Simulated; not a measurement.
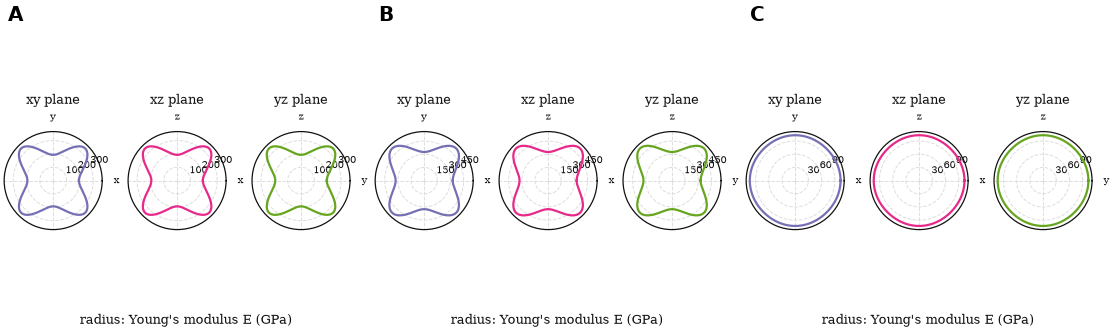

Each panel shows the Young's modulus as a function of direction in the xy, xz and yz planes for one of these solids: AlN, Fm-3m (No. 225), 8.4 Å³/atom; GaN, Fm-3m (No. 225), 9.7 Å³/atom; Mg₂Ge, Fm-3m (No. 225), 21.6 Å³/atom.

How it was computed, with an electronic-structure code: plane-wave DFT, no spin polarisation; elastic constants in Voigt order on the axes of the given cell. Level: PBEsol.

Q: Which panel belongs to which solid?

A: A is GaN (E along x, y, z: 193, 193, 193 GPa); B is AlN (E along x, y, z: 326, 326, 326 GPa); C is Mg₂Ge (E along x, y, z: 103, 103, 103 GPa).

For AlN, limits of the calculation: cell stressed by over 3 GPa.

For GaN, limits of the calculation: cell stressed by over 3 GPa.

Run times: 3 timed runs behind this (PBEsol elastic-constant) took 1.7 to 5.2 s of wall time each, on 1 to 2 threads of various Arm Neoverse and Intel Xeon processors. Shared hosts; development build.
